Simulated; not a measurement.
## Run report: WTe$_{2}$, band-structure calculation (part 1 of 2)

- system: WTe$_{2}$ (P6₃/mmc, 6 atoms in the cell)
- method: DFT, PBE0, plane waves, PAW, no spin polarisation

The structure derives from a Materials Project entry. The geometry comes from this level: r2scan-rvv10. Figures and captions count atoms from 1; the log counts them from 0 in places.

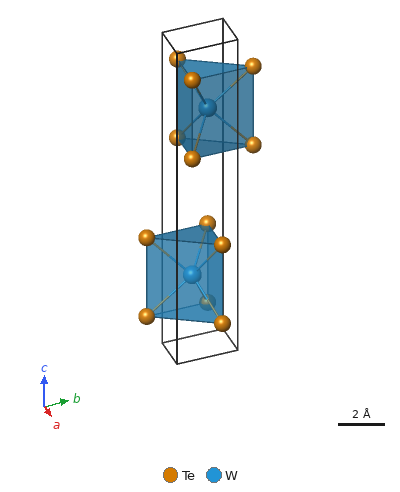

Figure 1. The structure as given in the input (polyhedral view of the cell of the calculation, seen slightly off an axis; polyhedra are completed across the faces of the cell). An atom can appear more than once, as a periodic image.

Input
```yaml
crystal:
  lattice:
    - [3.539122807, 0.0, 0.0]
    - [-1.7695614035, 3.064970258, 0.0]
    - [0.0, 0.0, 14.2059196234]
  atoms:
    - { symbol: Te, position: [0.3333333333, 0.6666666667, 0.3766670483] }
    - { symbol: Te, position: [0.6666666667, 0.3333333333, 0.6233329517] }
    - { symbol: Te, position: [0.6666666667, 0.3333333333, 0.8766682927] }
    - { symbol: Te, position: [0.3333333333, 0.6666666667, 0.1233317073] }
    - { symbol: W, position: [0.3333333333, 0.6666666667, 0.7500005707] }
    - { symbol: W, position: [0.6666666667, 0.3333333333, 0.2499994293] }
kpoints:
  mp_grid: { grid: [6, 6, 2] }
  band_path:
    path:
      - [0.0, 0.0, 0.0]
      - [0.5, 0.0, 0.0]
      - [0.3333333333, 0.3333333333, 0.0]
      - [0.0, 0.0, 0.5]
      - [0.5, 0.0, 0.5]
      - [0.3333333333, 0.3333333333, 0.5]
      - [0.192708, 0.195312, 0.0]
    npoints: 1
hamiltonian:
  xc: pbe0
scf:
  occupations: { method: fixed }
  n_extra_bands: 5
output:
  forces: true
  stress: true
  eigenvalues: true
  write_density: true
  write_potential: true
  elf: true
  volumetric_format: npy
```

Command:
```bash
dft run input.yaml --threads 4 --pin off --max-ram 5529MiB --backend cpu --events-out ev --progress --plain --runs-dir out
```

What the program printed
```
Warning: the atoms were moved onto the symmetric positions of the space group found under crystal.symmetry.tolerance 1.0e-5 (fractional; no operation is sought that the atoms, as they stand in a round, miss by more than twice it, and no atom is moved by as much as it), and the run uses the moved positions. Before a round's move an operation carried an atom to 1.77e-5 Å from where it should land, the largest such distance. Atom 0 (counting from 0) moved farthest, by 8.84e-6 Å; the longest move in fractions of the cell, of whichever atom, is 0.06 of the tolerance, in 1 round. To run the atoms as typed, lower crystal.symmetry.tolerance until the operations that they miss are no longer found, or set crystal.symmetry.detect: false (a key that needs symmetry detection or time reversal refuses this as the deck is read). The positions used, in the order of the run's atom list: position: [0.3333333333333333, 0.6666666666666666, 0.3766676705]; position: [0.6666666666666666, 0.3333333333333333, 0.6233323295]; position: [0.6666666666666666, 0.3333333333333333, 0.8766676704999999]; position: [0.3333333333333333, 0.6666666666666666, 0.12333232950000003]; position: [0.3333333333333333, 0.6666666666666666, 0.75]; position: [0.6666666666666666, 0.3333333333333333, 0.25000000000000006]; The lattice was moved too: crystal.lattice keeps the space group found at crystal.symmetry.tolerance 1.0e-5 only nearly: the operation that it misses by the most changes a squared length by the fraction 1.42e-11. The run uses the lattice that is a stretch of the typed one, with no rotation, onto the one that keeps every operation to a double's rounding (on a very oblique basis the stretch itself rounds by more); the deck's lattice vector that moved farthest moved by 1.45e-11 Å. To run the lattice as typed, set crystal.symmetry.detect: false, as for the atoms. crystal.lattice made exact, in Å and degrees: [[3.5391228070144964, 0.0, 0.0], [-1.7695614035072482, 3.0649702579874454, 0.0], [0.0, 0.0, 14.2059196234]]. Pasted over the deck's crystal.lattice, beside positions in fractional coordinates, it runs the same cell (given as lengths and angles, that cell in the form's own orientation, a rigid turn of the misfit's size from the one run here, for which a checkpoint.post_process_only pass over this run's state can be refused: where this run relaxes nothing, give such a pass this deck's own crystal.lattice, as typed; behind a relaxation, as crystal.lattice, the state's own cell, identity.cell in its checkpoint.json), and a matrix so pasted ends this notice, except on a very skew basis of the lattice, where the rounding of the pasted numbers themselves can read as a misfit: the cell is then moved again, and that move is told again. The lattice as run is in this notice's lattice.as_run_ang field (Run.prep()["deck_notices"] in Python, the deck_notice line of an events file, deck_notices of dft run --dry-run=json, or deck_notices in record.json in the deck's checkpoint.write directory).
Warning: output.stress: scf.convergence.dr2_threshold = 1e-7 eV (the SCF's general default) is looser than the 6e-10 eV advised for a printed stress (1e-10 eV for each atom of the cell: 6). What an SCF threshold leaves in a stress goes as its square root, and in the free energy as the threshold itself, and one threshold admits the most on a small cell: of the crystals measured, under no hybrid functional and no lock of the moments, on runs that ended without the residual-converged pass, on stresses that held no estimate of that error, the worst erred by over 100 MPa in a component at 1e-7 eV an atom and by under 5 at 1e-10. Set scf.convergence.dr2_threshold to 6e-10 eV or tighter. The threshold is an SCF's pass mark: one that does not reach it within its budget of iterations ends unconverged, or closes short of it on a stop that the run arms, and scf.convergence.dr2_threshold's page says what that costs each kind of run
Warning: output.stress: scf.exx.energy_threshold = 1e-6 eV is looser than the 6e-8 eV advised for a stress under a hybrid functional (1e-8 eV for each atom of the cell: 6). Every SCF of the exchange loop can meet its threshold on dr2 while the loop round them stops early: no threshold on dr2 bounds what that leaves in the stress. Set scf.exx.energy_threshold to 6e-8 eV or tighter. The threshold is the loop's pass mark: a loop that does not reach it within its budget of cycles ends unconverged, and scf.exx.energy_threshold's page has the law
scf.n_extra_bands = 5 over 46 filled bands (N_el = 92.0): the run solves 51 bands
Engine: dft, aarch64-unknown-linux-gnu
Pseudopotentials: kind: paw
Pseudopotential: Te, paw, valence charge 16, recommended cutoff 420 eV (normal), Te.paw
Pseudopotential: W, paw, valence charge 14, recommended cutoff 420 eV (normal), W.paw
Functional definition: PBE0
  parameter a = 0.25
  parameter kappa = 0.804
  parameter beta = 0.06672455060314922
  exchange = (1 - a)*pbe_x(kappa = kappa, mu = beta*pi^2/3) + a*exact_x
  correlation = pbe_c(beta = beta)
davidson cushion auto → on  (no smearing: the cushion is to keep the highest requested band from converging to the state above it; pin scf.eigensolver.cushion to override)
Crystal: 6 atoms, lattice volume = 154.096 Å³
Basis set: ecut = 420 eV, 2981 PW (Γ), exchange–correlation on 48×48×192 points (8 copies of the dense FFT grid, shifted against one another)
Bands: 51, of which v1, the nominal top of the filled ones, is band 46 counted from 1 (45 counted from 0)
Symmetry: 24 space group operations
Space group: P63/mmc (ITA 194), of the structure as read, at distance tolerance 5.4e-5 Å
k-points: 14 of 72
Non-local potential: Te, projectors of the file, l = 0: 2, l = 1: 2, l = 2: 2, l = 3: 2
Non-local potential: W, projectors of the file, l = 0: 3, l = 1: 2, l = 2: 2, l = 3: 1
PAW form: soft (Blöchl's): semilocal exchange-correlation on the pseudo side does not see the compensation charge
PAW frozen core: Te, regenerated for the run's functional, and the local potential with it (the file was generated under x = pbe(κ = 0.804, μ = 0.2195149727645171), c = pbe(β = 0.06672455060314922))
PAW frozen core: W, regenerated for the run's functional, and the local potential with it (the file was generated under x = pbe(κ = 0.804, μ = 0.2195149727645171), c = pbe(β = 0.06672455060314922))
PAW one-centre angular grid: Te, 590 points (default); XC on 64 Gauss nodes
PAW one-centre angular grid: W, 590 points (default); XC on 64 Gauss nodes
Initial density: superposition of atomic densities (neutral atoms: chi_scale 0, normalization atom), corrected by the library's trained network
Initial wavefunctions: pseudopotential atomic-orbital guess
Functional: x = pbe(κ = 0.804, μ = 0.2195149727645171), c = pbe(β = 0.06672455060314922), warm-up for x = 0.75 pbe(κ = 0.804, μ = 0.2195149727645171) + 0.25 exact, c = pbe(β = 0.06672455060314922)
SCF iter   1: F=—  HF=-48689.830809 eV  |F-HF|=—  |Δ(HF+E_count)|=         —  Δρ=5.66e-3  dr2=6.98e-2  ethr=1.77e-3  ⟨swp⟩=5.6  Hψ=2952  notcnv=0
preconditioner: auto → none  [insulator: Δε(μ)=0.955 eV  Ē_g=6.719 eV  n_scr=52 (ndim 8)  ℏωp=17.9 eV  f_vac=0.030]
SCF iter   2: F=—  HF=-48689.879701 eV  |F-HF|=—  |Δ(HF+E_count)|=   4.89e-2  Δρ=7.67e-3  dr2=3.86e-1  ethr=7.58e-5  ⟨swp⟩=4.4  Hψ=2010  notcnv=0
SCF iter   3: F=—  HF=-48689.832102 eV  |F-HF|=—  |Δ(HF+E_count)|=   4.76e-2  Δρ=1.96e-3  dr2=8.75e-3  ethr=7.58e-5  ⟨swp⟩=4.0  Hψ=1833  notcnv=0
iter 4 solved again at ethr=2.92e-7 eV; its pass at ethr=9.52e-6 eV (dr2=2.69e-4 eV) is discarded
SCF iter   4: F=—  HF=-48689.833349 eV  |F-HF|=—  |Δ(HF+E_count)|=   1.25e-3  Δρ=7.31e-4  dr2=2.72e-4  ethr=2.92e-7  ⟨swp⟩=3.2  Hψ=3419  notcnv=0
SCF iter   5: F=-48689.833822 eV  HF=-48689.833811 eV  |F-HF|=1.11e-5  |Δ(HF+E_count)|=   4.63e-4  Δρ=1.05e-4  dr2=6.09e-6  ethr=2.92e-7  ⟨swp⟩=3.1  Hψ=1981  notcnv=0
SCF 1 stopped early in 5 iterations: F = -48689.833822 eV  dr2 = 6.09e-6
  greatest PAW one-centre occupation: 0.999 electrons in one spin orbital (limit 2), on the W atom at site 5 (counted from 0), in its partial waves of l = 0
Initial density: handed on by an earlier stage of this run
Initial wavefunctions: those handed on with the density
Functional: x = 0.75 pbe(κ = 0.804, μ = 0.2195149727645171) + 0.25 exact, c = pbe(β = 0.06672455060314922)
Frozen-core exchange: fock
SCF iter   1: F=—  HF=-48701.198592 eV  |F-HF|=—  |Δ(HF+E_count)|=         —  Δρ=6.19e-3  dr2=1.15e-1  ethr=6.62e-8  ⟨swp⟩=8.1  Hψ=4343  notcnv=0
preconditioner: auto → none  [insulator: Δε(μ)=1.905 eV  Ē_g=8.537 eV  n_scr=52 (ndim 8)  ℏωp=17.9 eV  f_vac=0.024]
SCF iter   2: F=—  HF=-48701.172703 eV  |F-HF|=—  |Δ(HF+E_count)|=   2.59e-2  Δρ=1.90e-3  dr2=1.12e-2  ethr=6.62e-8  ⟨swp⟩=5.9  Hψ=3380  notcnv=0
SCF iter   3: F=—  HF=-48701.196939 eV  |F-HF|=—  |Δ(HF+E_count)|=   2.42e-2  Δρ=1.41e-3  dr2=3.68e-3  ethr=6.62e-8  ⟨swp⟩=5.0  Hψ=3218  notcnv=0
SCF iter   4: F=—  HF=-48701.196055 eV  |F-HF|=—  |Δ(HF+E_count)|=   8.84e-4  Δρ=3.47e-4  dr2=3.07e-4  ethr=6.62e-8  ⟨swp⟩=4.7  Hψ=2666  notcnv=0
SCF iter   5: F=—  HF=-48701.197510 eV  |F-HF|=—  |Δ(HF+E_count)|=   1.46e-3  Δρ=2.31e-4  dr2=3.57e-4  ethr=6.62e-8  ⟨swp⟩=4.1  Hψ=2236  notcnv=0
SCF iter   6: F=—  HF=-48701.197450 eV  |F-HF|=—  |Δ(HF+E_count)|=   6.04e-5  Δρ=7.07e-5  dr2=3.75e-5  ethr=6.62e-8  ⟨swp⟩=3.7  Hψ=1856  notcnv=0
SCF iter   7: F=—  HF=-48701.197445 eV  |F-HF|=—  |Δ(HF+E_count)|=   4.54e-6  Δρ=1.01e-5  dr2=1.49e-5  ethr=2.87e-8  ⟨swp⟩=3.0  Hψ=1703  notcnv=0
SCF iter   8: F=-48701.197537 eV  HF=-48701.197539 eV  |F-HF|=2.08e-6  |Δ(HF+E_count)|=   9.35e-5  Δρ=3.98e-5  dr2=3.54e-6  ethr=3.61e-10  ⟨swp⟩=5.1  Hψ=2747  notcnv=0
SCF 2 stopped early in 8 iterations: F = -48701.197537 eV  dr2 = 3.54e-6
  Residual-converged pass: ⟨swp⟩=2.9  Hψ=1562  notcnv=0  max |occ|·‖R‖ = 6.5e-6 eV (tolerance 6.7e-6 eV)  dr2=3.54e-6  dr2_onsite=5.83e-8  max |Δocc| = 0.0e0
  greatest PAW one-centre occupation: 0.998 electrons in one spin orbital (limit 2), on the W atom at site 5 (counted from 0), in its partial waves of l = 0
hybrid outer 1: dexx = +3.419e-2 eV, tail = 2.78e-4 eV
Frozen-core exchange: fock
SCF iter   1: F=—  HF=-48701.197794 eV  |F-HF|=—  |Δ(HF+E_count)|=         —  Δρ=8.21e-5  dr2=2.15e-5  ethr=1.51e-6  ⟨swp⟩=2.2  Hψ=1585  notcnv=0
preconditioner: auto → none  [insulator: Δε(μ)=1.979 eV  Ē_g=8.481 eV  n_scr=52 (ndim 8)  ℏωp=17.9 eV  f_vac=0.025]
SCF iter   2: F=—  HF=-48701.197791 eV  |F-HF|=—  |Δ(HF+E_count)|=   3.08e-6  Δρ=3.34e-5  dr2=5.41e-6  ethr=2.22e-8  ⟨swp⟩=3.1  Hψ=1883  notcnv=0
SCF iter   3: F=—  HF=-48701.197790 eV  |F-HF|=—  |Δ(HF+E_count)|=   7.12e-7  Δρ=8.31e-6  dr2=7.38e-7  ethr=4.67e-9  ⟨swp⟩=3.0  Hψ=1680  notcnv=0
SCF iter   4: F=—  HF=-48701.197793 eV  |F-HF|=—  |Δ(HF+E_count)|=   2.56e-6  Δρ=7.49e-6  dr2=2.43e-7  ethr=6.37e-11  ⟨swp⟩=4.9  Hψ=2684  notcnv=0
SCF iter   5: F=—  HF=-48701.197793 eV  |F-HF|=—  |Δ(HF+E_count)|=   1.22e-7  Δρ=2.73e-6  dr2=2.97e-8  ethr=6.37e-11  ⟨swp⟩=4.5  Hψ=1865  notcnv=0  defer=3
SCF iter   6: F=—  HF=-48701.197793 eV  |F-HF|=—  |Δ(HF+E_count)|=   2.49e-8  Δρ=1.44e-6  dr2=1.41e-8  ethr=2.94e-11  ⟨swp⟩=4.7  Hψ=1959  notcnv=0
SCF iter   7: F=-48701.197793 eV  HF=-48701.197793 eV  |F-HF|=4.93e-9  |Δ(HF+E_count)|=   2.64e-9  Δρ=1.13e-6  dr2=5.27e-9  ethr=1.42e-11  ⟨swp⟩=4.4  Hψ=1684  notcnv=0  defer=4
SCF 3 converged in 7 iterations: F = -48701.197793 eV  dr2 = 5.27e-9
  Residual-converged pass: ⟨swp⟩=3.7  Hψ=1990  notcnv=0  max |occ|·‖R‖ = 7.4e-7 eV (tolerance 7.7e-7 eV)  dr2=5.20e-9  dr2_onsite=1.46e-10  max |Δocc| = 0.0e0
```

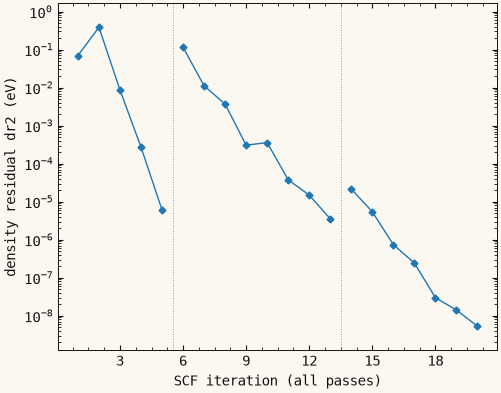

Figure 2. Convergence of the self-consistent field: density residual dr2 against the SCF iteration. The run starts with a semilocal functional; after that each stretch between dotted lines is one SCF of the hybrid functional between two exact rebuilds of the exchange operator by the outer loop. Early passes are stopped at a loose threshold. The passes take 5, 8 and 7 iterations.

```
hybrid outer 2: dexx = +4.123e-6 eV, tail = 7.12e-8 eV, Δε = 4.48e-3 eV (about 1.49e-4 eV left of the loop's levels), ΔF = 6.59e-4 eV/Å (tail 5.35e-4)
NSCF: frozen V_eff on 7 k-points
hybrid SCF converged: 2 outer / 15 inner (+5 warm-up), last move |dexx| = 4.12e-6 eV, tail = 7.12e-8 eV
Stability not checked: this state was not tested for a lower state beside it, because the functional holds exact exchange (a hybrid, or Hartree-Fock), whose exchange loop this test does not read (fock_operator; see scf.lower_state_search)
Free energy (F): -48701.197793 eV
Frozen-core exchange: fock
Harris-Foulkes:  -48701.197793 eV  (|F-HF|=4.93e-9)
Internal energy: -48701.197793 eV  (E = F + TS)
E sigma→0 (E₀):  -48701.197793 eV
Fermi energy:    11.886319 eV
--- Per-component energies (eV) ---
  E_band       = -1476.625484
  E_kinetic    = 1621.828327
  E_local      = -7314.980887  (includes V_loc(G=0)·N_el)
  E_nonlocal   = -1239.627044
  E_hartree    = 4175.950529
  E_xc         = -795.248332
  E_vxc        = -691.787081  (∫ρ·V_xc dr)
  E_exx        = -300.051868  (= α·E_x^exact, valence–valence)
  E_paw        = -35723.290258  (= ΣΔE_a)
  E_vpaw       = -1603.858573  (= ΣTr[D̂ρ^β])
  E_aug_tail   = -0.000794  (compensation charges beyond the density's cutoff)
  E_ewald      = -9119.223820
  E_core_change = -6.553648  (= ΣΔE_core)
  E_smearing   = -0.000000  (= −TS)
  E_closure    = 0.000003  (closes the sum)
  Σ components = -48701.197793   (vs F -48701.197793, Δ=0.00e0)
--- Forces (eV/Å), atoms counted from 1 ---
  atom   1  Te     0.00000000     0.00000000    -0.21234905
  atom   2  Te    -0.00000000    -0.00000000     0.21234905
  atom   3  Te     0.00000000    -0.00000000    -0.21234905
  atom   4  Te    -0.00000000     0.00000000     0.21234905
  atom   5  W      0.00000000     0.00000000     0.00000000
  atom   6  W      0.00000000    -0.00000000    -0.00000000
  max |Σ_I F_I| component: 2.78e-17 eV/Å
--- Stress (GPa, compression-positive) ---
       -1.277574       0.000000      -0.000000
        0.000000      -1.277574      -0.000000
       -0.000000      -0.000000      -0.378660
  P = ⅓ Tr σ = -0.9779 GPa (-9.779 kbar)
--- Band table (eV; the first three rows and the last of 14) ---
  k-point 0: bands = ["-66.1262", "-66.1262", "-28.9977", "-28.9976", "-28.9533", "-28.9533", "-28.9533", "-28.9533", "-27.5068", "-27.5068", "-27.5065", "-27.5065", "-27.4922", "-27.4922", "-27.4921", "-27.4921", "-27.4380", "-27.4380", "-27.4369", "-27.4369", "-27.4273", "-27.4261", "-27.4211", "-27.4211", "-27.4202", "-27.4202", "-27.4162", "-27.4150", "-2.9715", "-2.7267", "-1.7099", "-1.2569", "4.6546", "5.9079", "8.2189", "9.4801", "9.4801", "9.4967", "9.4967", "10.6154", "10.6154", "10.6554", "10.6554", "10.6902", "10.9956", "11.8198", "16.0337", "16.0337", "16.1359", "16.1359", "16.2946"]
  k-point 1: bands = ["-66.1262", "-66.1262", "-28.9976", "-28.9976", "-28.9533", "-28.9533", "-28.9533", "-28.9533", "-27.5066", "-27.5066", "-27.5066", "-27.5066", "-27.4921", "-27.4921", "-27.4921", "-27.4921", "-27.4375", "-27.4375", "-27.4375", "-27.4375", "-27.4267", "-27.4267", "-27.4206", "-27.4206", "-27.4206", "-27.4206", "-27.4156", "-27.4156", "-2.8663", "-2.8663", "-1.4704", "-1.4704", "5.1705", "5.1705", "9.3216", "9.3216", "9.4882", "9.4882", "9.4882", "9.4882", "10.6355", "10.6355", "10.6355", "10.6355", "11.6389", "11.6389", "16.0640", "16.0640", "16.0640", "16.0640", "16.4440"]
```

Timing: the PBE0 single point behind this (6 atoms in its input) took 2.2 min of wall time on 4 threads of Arm Neoverse V1, with a peak memory of 3.2 GiB. The host was shared, and the program was a development build.
